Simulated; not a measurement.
Geometry relaxation of Sn₉O₁₆ (part 2 of 3)

Sn₉O₁₆ (defect cell, 25 atoms in the cell); DFT PBE, scalar-relativistic, plane waves, PAW, no spin polarisation; cutoff 420 eV, 3×3×3 k-mesh, Gaussian smearing of 0.01 eV. The structure derives from a Materials Project entry. It belongs to a series of runs on one base structure; here: Sn interstitial, charge +0, atoms relaxed at the host's cell.

### What the program printed, continued
```
relax step  14: F+E_penalty+E_count = -63289.72519410 eV  Δ(F+E_penalty+E_count) = -2.634e-3 eV  max|allowed force component| = 1.264e-1 eV/Å  Δτ_max = 0.0405 Å  (6 SCF iters, dr2 threshold 1.37e-5 eV, accepted)
preconditioner: auto → Resta (q_TF=auto, 2.592 Å⁻¹)  ε∞=3.7  [insulator: Δε(μ)=0.584 eV  Ē_g=19.220 eV  σ=0.010 eV  W_gap=1.00  n_scr=84 (ndim 8)  ℏωp=31.8 eV  f_vac=0.021  D(μ)=0.00/eV (n_scr^D=0)  ε∞_Penn≈3.7]
SCF 15 converged in 6 iterations: F = -63289.727820 eV  dr2 = 1.04e-6
relax step  15: F+E_penalty+E_count = -63289.72781968 eV  Δ(F+E_penalty+E_count) = -2.626e-3 eV  max|allowed force component| = 5.039e-2 eV/Å  Δτ_max = 0.0232 Å  (6 SCF iters, dr2 threshold 5.59e-6 eV, accepted)
preconditioner: auto → Resta (q_TF=auto, 2.592 Å⁻¹)  ε∞=3.7  [insulator: Δε(μ)=0.544 eV  Ē_g=19.222 eV  σ=0.010 eV  W_gap=1.00  n_scr=84 (ndim 8)  ℏωp=31.8 eV  f_vac=0.021  D(μ)=0.00/eV (n_scr^D=0)  ε∞_Penn≈3.7]
SCF 16 converged in 7 iterations: F = -63289.728367 eV  dr2 = 9.43e-8
relax step  16: F+E_penalty+E_count = -63289.72836657 eV  Δ(F+E_penalty+E_count) = -5.469e-4 eV  max|allowed force component| = 3.604e-2 eV/Å  Δτ_max = 0.0234 Å  (7 SCF iters, accepted)
SCF iter   1: F=—  HF=-63289.729207 eV  |F-HF|=—  |Δ(HF+E_count)|=         —  Δρ=7.34e-4  dr2=7.05e-4  ethr=2.53e-6  ⟨swp⟩=3.8  Hψ=4770  notcnv=0  defer=263
preconditioner: auto → Resta (q_TF=auto, 2.592 Å⁻¹)  ε∞=3.7  [insulator: Δε(μ)=0.557 eV  Ē_g=19.220 eV  σ=0.010 eV  W_gap=1.00  n_scr=84 (ndim 8)  ℏωp=31.8 eV  f_vac=0.021  D(μ)=0.00/eV (n_scr^D=0)  ε∞_Penn≈3.7]
SCF iter   2: F=—  HF=-63289.729052 eV  |F-HF|=—  |Δ(HF+E_count)|=   1.55e-4  Δρ=3.54e-4  dr2=1.41e-4  ethr=3.18e-7  ⟨swp⟩=2.3  Hψ=2977  notcnv=0  defer=263
SCF iter   3: F=—  HF=-63289.729048 eV  |F-HF|=—  |Δ(HF+E_count)|=   3.58e-6  Δρ=1.29e-4  dr2=4.04e-5  ethr=6.35e-8  ⟨swp⟩=2.1  Hψ=3155  notcnv=0  defer=263
SCF iter   4: F=—  HF=-63289.728937 eV  |F-HF|=—  |Δ(HF+E_count)|=   1.11e-4  Δρ=3.71e-5  dr2=3.71e-6  ethr=1.82e-8  ⟨swp⟩=2.0  Hψ=2400  notcnv=0  defer=263
SCF iter   5: F=—  HF=-63289.728937 eV  |F-HF|=—  |Δ(HF+E_count)|=   6.67e-8  Δρ=1.55e-5  dr2=6.85e-7  ethr=1.67e-9  ⟨swp⟩=2.0  Hψ=2487  notcnv=0  defer=263
SCF iter   6: F=—  HF=-63289.728937 eV  |F-HF|=—  |Δ(HF+E_count)|=   2.93e-8  Δρ=7.16e-6  dr2=1.28e-7  ethr=3.09e-10  ⟨swp⟩=2.0  Hψ=2536  notcnv=0  defer=263
SCF iter   7: F=-63289.728937 eV  HF=-63289.728937 eV  |F-HF|=3.46e-9  |Δ(HF+E_count)|=   9.34e-9  Δρ=2.24e-6  dr2=1.22e-8  ethr=4.50e-11  ⟨swp⟩=14.0  Hψ=13212  notcnv=0
SCF 17 converged in 7 iterations: F = -63289.728937 eV  dr2 = 1.22e-8
relax step  17: F+E_penalty+E_count = -63289.72893668 eV  Δ(F+E_penalty+E_count) = -5.701e-4 eV  max|allowed force component| = 6.815e-3 eV/Å  Δτ_max = 0.0085 Å  (7 SCF iters, accepted)
```

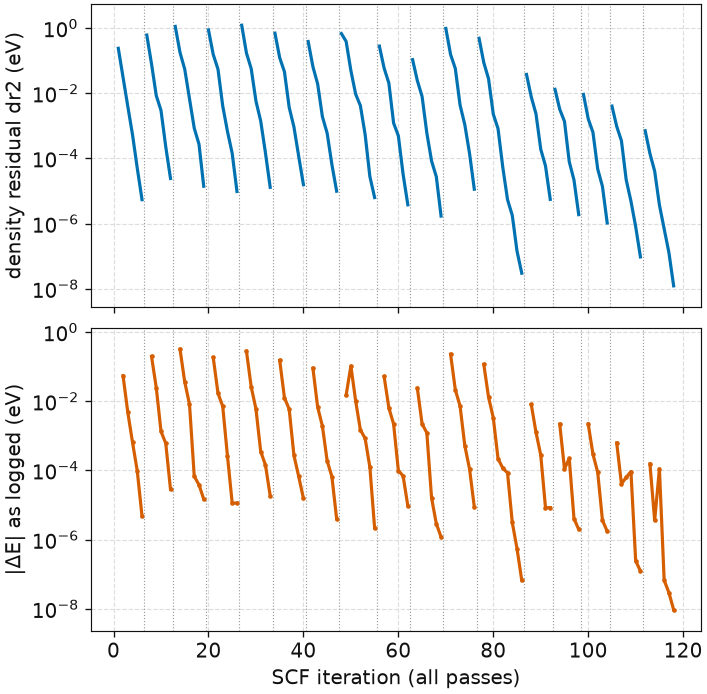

Convergence of the self-consistent field: density residual dr2 and size of the energy change against the SCF iteration. The dotted lines part the SCF passes of the relaxation: geometry steps, rejected trials and re-solves on a re-selected basis. The 17 passes take 6 to 10 iterations each, 118 in all.

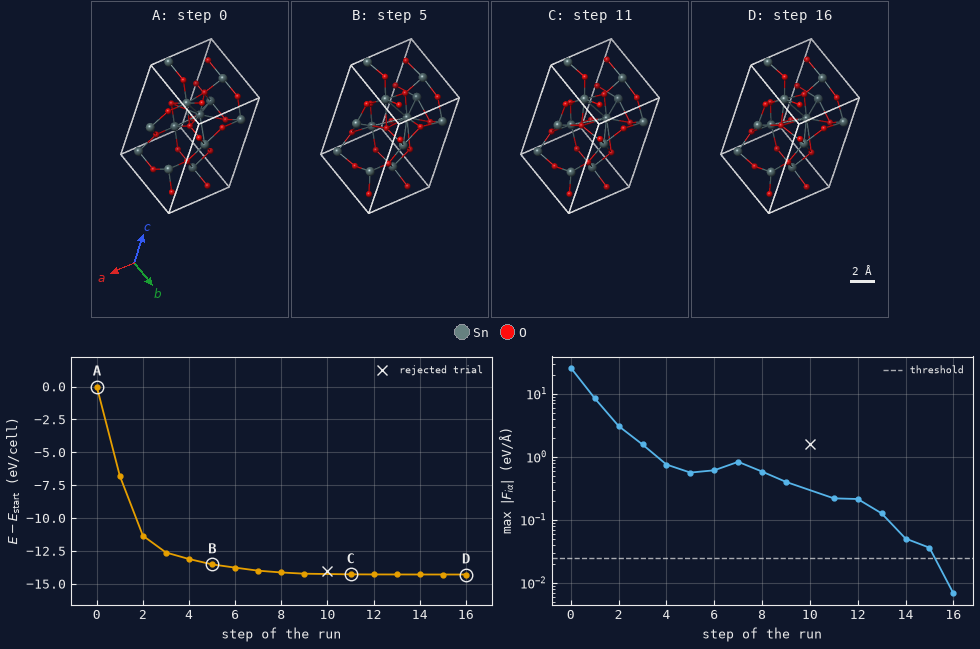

Frames of the relaxation (ball-and-stick view of the cell of the calculation (origin shifted), seen at an oblique angle) above the curves, on which the letters mark them (the first geometry is step 0 here and step 1 in the log).

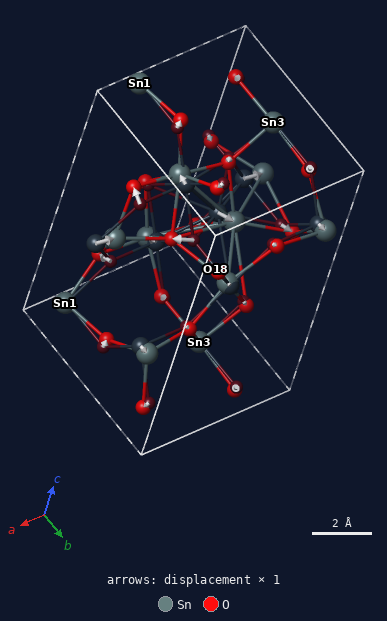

Start (faint) and end (solid) with the displacements as white arrows, at true length (ball-and-stick view of the cell of the calculation (origin shifted), seen at an oblique angle). O14 moves most: 0.81 Å. By element the largest moves are O 0.81 Å, Sn 0.76 Å. The lattice vectors keep their values. Distances before and after: Sn4–O14 3.664 → 2.118 Å, O14–Sn25 1.729 → 2.622 Å, O10–Sn25 2.599 → 3.338 Å, Sn5–Sn25 2.374 → 3.107 Å. New near contacts form: Sn4–O14 (3.66 → 2.12 Å). Near contacts open: O14–Sn25 (1.73 → 2.62 Å), Sn4–O17 (2.16 → 2.89 Å), Sn4–O20 (2.25 → 2.89 Å). Among the angles that change: Sn2–O14–Sn25 111.4° → 66.2°, O12–Sn4–O16 176.2° → 141.4°, O21–Sn4–O24 103.7° → 133.7°. The energy falls by 14.287 eV per cell of the calculation in 16 geometry steps. Largest force component: 26 eV/Å at the start, 0.0068 eV/Å at the end. The line search rejected the trial step at point 10 (counted from 0) and went back. (Atoms are counted from 1 in the order of the input.)

```
SCF converged after 7 iterations
Free energy (F): -63289.728937 eV
Harris-Foulkes:  -63289.728937 eV  (|F-HF|=3.46e-9)
Internal energy: -63289.728937 eV  (E = F + TS)
E sigma→0 (E₀):  -63289.728937 eV
Fermi energy:    12.314101 eV
--- Per-component energies (eV) ---
  E_band       = -398.751556
  E_kinetic    = 4531.664471
  E_local      = -11671.695999  (includes V_loc(G=0)·N_el)
  E_nonlocal   = 504.205359
  E_hartree    = 6249.204962
  E_xc         = -4610.969896
  E_vxc        = -2362.380795  (∫ρ·V_xc dr)
  E_paw        = -39841.760706  (= ΣΔE_a)
  E_vpaw       = -3898.994560  (= ΣTr[D̂ρ^β])
  E_aug_tail   = 0.039125  (compensation charges beyond the density's cutoff)
  E_ewald      = -18450.416253
  E_smearing   = -0.000000  (= −TS)
  E_closure    = 0.000000  (closes the sum)
  Σ components = -63289.728937   (vs F -63289.728937, Δ=0.00e0)
--- Forces (eV/Å), atoms counted from 1 ---
  atom   1  Sn    -0.00271168     0.00218338     0.00525349
  atom   2  Sn    -0.00546855     0.00171781     0.00010459
  atom   3  Sn    -0.00274204     0.00226410    -0.00630572
  atom   4  Sn     0.00431131     0.00572435     0.00284343
  atom   5  Sn     0.00238563    -0.00037313    -0.00473653
  atom   6  Sn     0.00385839    -0.00375100     0.00098747
  atom   7  Sn     0.00484815    -0.00093107    -0.00083185
  atom   8  Sn     0.00434113     0.00071802     0.00450327
  atom   9  O     -0.00279799     0.00420123    -0.00597117
  atom  10  O      0.00330756    -0.00367092     0.00004985
  atom  11  O     -0.00181880    -0.00100670     0.00681484
  atom  12  O     -0.00387156    -0.00645439     0.00004039
  atom  13  O     -0.00154058    -0.00066368     0.00655760
  atom  14  O     -0.00303510    -0.00425787    -0.00233317
  atom  15  O     -0.00314241     0.00039322    -0.00462019
  atom  16  O      0.00412415    -0.00548958     0.00126044
  atom  17  O     -0.00028051     0.00279696     0.00045334
  atom  18  O      0.00182355     0.00085083    -0.00431280
  atom  19  O     -0.00144874     0.00111340     0.00175737
  atom  20  O     -0.00061459     0.00268338     0.00103475
  atom  21  O     -0.00135675    -0.00294976     0.00277673
  atom  22  O     -0.00060383    -0.00080599    -0.00067798
  atom  23  O      0.00180331    -0.00150985    -0.00050016
  atom  24  O     -0.00234476     0.00065357    -0.00244209
  atom  25  Sn     0.00299658     0.00655501    -0.00170830
  max |Σ_I F_I| component: 2.19e-5 eV/Å
--- Band table (eV; the first three rows and the last of 14) ---
  k-point 0: bands = ["-10.9834", "-10.7841", "-10.7555", "-10.6460", "-10.5820", "-10.5281", "-10.5157", "-10.4923", "-10.4691", "-10.3092", "-10.2899", "-10.2511", "-10.1412", "-10.1134", "-10.1049", "-10.0748", "-10.0476", "-10.0259", "-10.0153", "-9.9982", "-9.9830", "-9.9505", "-9.9279", "-9.9023", "-9.8902", "-9.8894", "-9.8750", "-9.8737", "-9.8442", "-9.8402", "-9.8250", "-9.8200", "-9.8093", "-9.8076", "-9.8024", "-9.7600", "-9.6967", "-9.6720", "-9.6111", "-9.6024", "-9.5293", "-9.3727", "-9.3281", "-9.2093", "-9.1908", "-8.7133", "-7.3700", "-7.1562", "-7.0753", "-6.9605", "-6.8905", "-6.8496", "-6.6584", "-6.6390", "-6.4994", "-6.2481", "-6.2182", "-6.1608", "-5.6232", "-5.4391", "-5.2095", "2.0615", "2.6699", "2.9101", "3.0883", "3.1726", "3.4144", "3.6495", "4.0514", "5.4053", "5.7386", "5.8321", "5.8626", "5.9277", "6.0281", "6.3108", "6.3185", "6.4441", "6.5634", "6.6398", "6.6798", "7.0093", "7.0275", "7.1355", "7.2357", "7.2993", "7.4305", "7.5108", "7.6959", "7.7566", "7.7704", "7.9745", "8.0853", "8.2963", "8.6790", "8.6988", "8.8442", "8.8913", "8.9583", "9.0441", "9.1089", "9.1329", "9.1855", "9.2163", "9.3473", "9.4053", "9.4922", "9.5997", "9.8978", "10.0106", "11.7457", "12.5921", "13.7506", "14.6226", "14.7089", "15.1197", "15.4567", "15.5687", "15.5745", "16.0224", "16.0935", "17.2149", "17.5299", "17.9453", "18.3394", "18.4939", "18.9225", "19.0101", "19.5284", "19.5497", "19.6884", "19.7513", "19.9278", "20.1157", "20.3657", "20.5030"]
  k-point 1: bands = ["-10.9182", "-10.8542", "-10.7540", "-10.6593", "-10.6093", "-10.5778", "-10.5508", "-10.4747", "-10.4198", "-10.3575", "-10.2479", "-10.1705", "-10.1561", "-10.0944", "-10.0825", "-10.0619", "-10.0557", "-10.0370", "-10.0029", "-9.9905", "-9.9799", "-9.9614", "-9.9410", "-9.9151", "-9.8993", "-9.8804", "-9.8728", "-9.8642", "-9.8477", "-9.8390", "-9.8334", "-9.8130", "-9.8092", "-9.8057", "-9.7998", "-9.7657", "-9.6974", "-9.6715", "-9.6033", "-9.5829", "-9.5217", "-9.3869", "-9.3309", "-9.2081", "-9.1908", "-8.5394", "-7.9780", "-7.3309", "-7.0408", "-6.9032", "-6.8783", "-6.8272", "-6.6903", "-6.5727", "-6.2842", "-6.0878", "-6.0397", "-5.8589", "-5.6956", "-5.5928", "-5.3715", "1.9378", "2.3360", "2.4541", "2.5002", "3.3736", "4.2200", "4.3161", "4.5822", "5.1297", "5.5616", "5.5990", "5.7579", "6.0983", "6.1948", "6.2675", "6.3728", "6.5339", "6.5837", "6.6459", "6.7509", "6.9327", "7.0386", "7.1642", "7.1850", "7.3439", "7.4011", "7.5338", "7.6202", "7.6929", "7.8141", "7.8754", "8.0894", "8.1568", "8.2639", "8.6550", "8.7657", "8.8137", "8.9265", "9.0169", "9.0693", "9.1487", "9.1799", "9.2956", "9.3519", "9.4470", "9.4527", "9.5836", "9.7634", "10.7910", "11.7421", "12.8662", "13.6218", "14.1768", "14.5803", "14.8452", "15.1013", "15.9289", "16.0356", "16.2273", "16.6082", "17.1824", "17.3939", "17.5851", "18.0354", "18.3494", "18.5184", "18.9842", "19.1979", "19.3740", "19.5922", "19.8877", "20.1148", "20.3395", "20.5008", "20.7417"]
  k-point 2: bands = ["-10.9393", "-10.8312", "-10.7980", "-10.7116", "-10.6440", "-10.5784", "-10.5165", "-10.4580", "-10.3617", "-10.3120", "-10.2530", "-10.1736", "-10.1457", "-10.1025", "-10.0769", "-10.0593", "-10.0454", "-10.0319", "-10.0043", "-9.9936", "-9.9822", "-9.9508", "-9.9363", "-9.9087", "-9.8950", "-9.8819", "-9.8750", "-9.8666", "-9.8491", "-9.8374", "-9.8247", "-9.8150", "-9.8106", "-9.8070", "-9.7993", "-9.7659", "-9.6889", "-9.6762", "-9.6009", "-9.5876", "-9.5199", "-9.3841", "-9.3362", "-9.2086", "-9.2006", "-8.4875", "-7.7739", "-7.4860", "-7.3670", "-6.9889", "-6.9272", "-6.8044", "-6.6532", "-6.5691", "-6.5106", "-6.1294", "-5.8879", "-5.7699", "-5.5870", "-5.5306", "-5.2610", "2.2829", "2.5207", "2.8479", "2.9664", "3.2452", "3.6383", "4.0733", "4.2967", "5.1254", "5.3018", "5.5435", "5.5734", "5.8313", "5.9071", "6.0525", "6.2346", "6.2831", "6.4075", "6.5200", "6.7461", "6.7664", "7.0063", "7.1521", "7.2422", "7.3928", "7.4867", "7.5504", "7.7452", "7.8835", "8.1386", "8.1981", "8.3529", "8.5211", "8.5844", "8.6635", "8.7182", "8.8139", "8.8657", "8.9595", "8.9990", "9.0540", "9.1578", "9.2341", "9.2998", "9.3904", "9.6062", "9.6344", "9.7533", "10.9356", "11.9632", "12.9169", "13.8838", "14.2814", "14.6396", "15.0316", "15.4798", "15.8280", "15.9328", "16.0093", "16.3474", "17.2216", "17.4028", "17.7047", "18.1912", "18.3641", "18.7054", "18.8856", "19.0859", "19.2256", "19.5360", "19.7744", "19.8642", "20.2243", "20.4463", "20.6608"]
```

A run of the PBE relaxation behind this (25 atoms in its input) took 7.6 min of wall time on 4 threads of Arm Neoverse V2, with a peak memory of 1.4 GiB. The command was `dft run input.yaml --threads 4 --pin off --max-ram 10240MiB --backend cpu --events-out ev --progress --plain --runs-dir out`. The machine was shared, so the time is rough. The program was a development build.
